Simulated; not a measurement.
System: zincblende ZnS, space group F-43m, 2 atoms in the primitive cell, relaxed with r2SCAN.

```xyz
2
Lattice="0.0000 2.6941 2.6941 2.6941 0.0000 2.6941 2.6941 2.6941 0.0000" Properties=species:S:1:pos:R:3 pbc="T T T"
Zn    1.3470    1.3470    1.3470
S     0.0000    0.0000    0.0000
```

PBE, built-in PAW set, no spin polarisation, no spin-orbit coupling, 8×8×8 k mesh, 420 eV cutoff, Fermi-Dirac smearing of 0.02 eV.

What will the band structure and density of states look like? The path is Γ–X–U|K–Γ–L–W–X.

A semiconductor. The gap along this path is 2.15 eV and direct: both edges lie at Γ. Three bands meet at the valence-band top at Γ: it is triply degenerate (spin aside). The top valence band spans 2.7 eV and the lowest conduction band 3.5 eV. The direct gaps are 8.43 eV at W, 5.63 eV at X and 4.20 eV at L.

LDA, GGA and most meta-GGA functionals understate gaps.

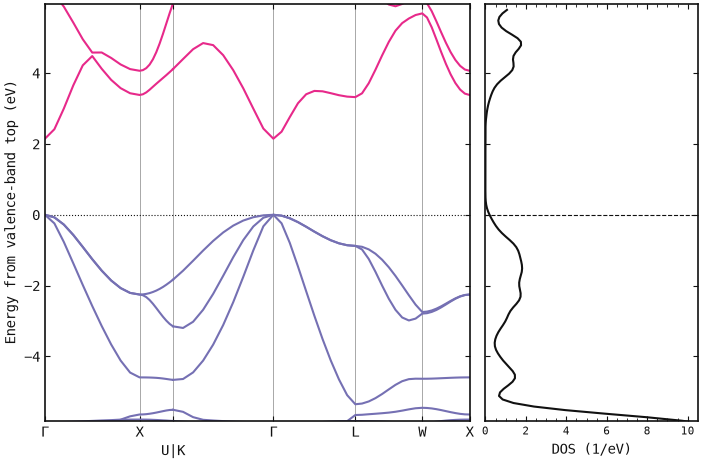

Band structure and density of states. Energies are counted from the top of the valence band. The DOS curve is built from the levels of the k mesh with Gaussians 0.55 eV wide, which also blur the band edges; ripples of that width can come from the mesh.

Timing: the PBE band structure behind this (2 atoms in its input) took 1.7 s of wall time on 2 threads (processor not recorded). Launch command: `dft run input.yaml --threads 2 --pin off --max-ram 2211MiB --backend cpu --events-out ev --progress --plain --runs-dir out`. The program was a development build.
